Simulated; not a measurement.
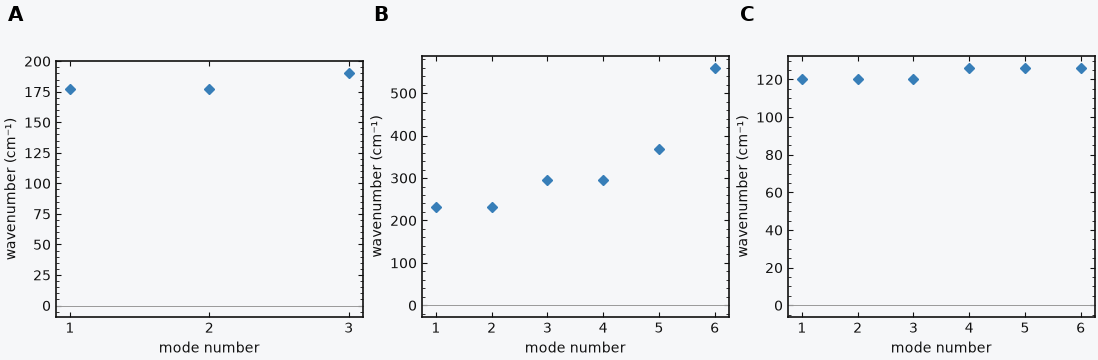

Each panel shows the zone-centre optical phonon frequencies (the three acoustic modes are left out) for one of these solids: FeSi₂, P4/mmm (No. 123), 12.0 Å³/atom; In₂Au, Fm-3m (No. 225), 22.6 Å³/atom; TiRh, P4/mmm (No. 123), 14.4 Å³/atom.

Computed with an electronic-structure code: harmonic phonon frequencies at the zone centre with atoms at rest in the given cell, without the long-range term of polar modes, the three translations left out, imaginary frequencies are negative; plane waves with PAW datasets, Γ-centred k mesh. Level: LDA, no spin polarisation.

**Match the panels to the solids.**

A is TiRh (modes from 177.5 to 190.5 cm⁻¹); B is FeSi₂ (modes from 232.7 to 559.8 cm⁻¹); C is In₂Au (modes from 120.4 to 126.2 cm⁻¹).

For FeSi₂, limits of the calculation: metal sensitive to the k mesh; no spin polarisation, a magnetic state may lie lower; unstable at wavevector.

For In₂Au, limits of the calculation: metal sensitive to the k mesh.

For TiRh, limits of the calculation: metal sensitive to the k mesh.

Timing: 3 timed runs behind this (LDA phonon) needed 74 s to 1.9 min of wall time each, on one thread of Arm Neoverse V1 or Arm Neoverse V2. Launch command: `dft run input.yaml --threads 1 --pin off --max-ram 3072MiB --backend cpu --events-out ev --progress --plain --runs-dir out`. The hosts were shared, and the program was a development build.
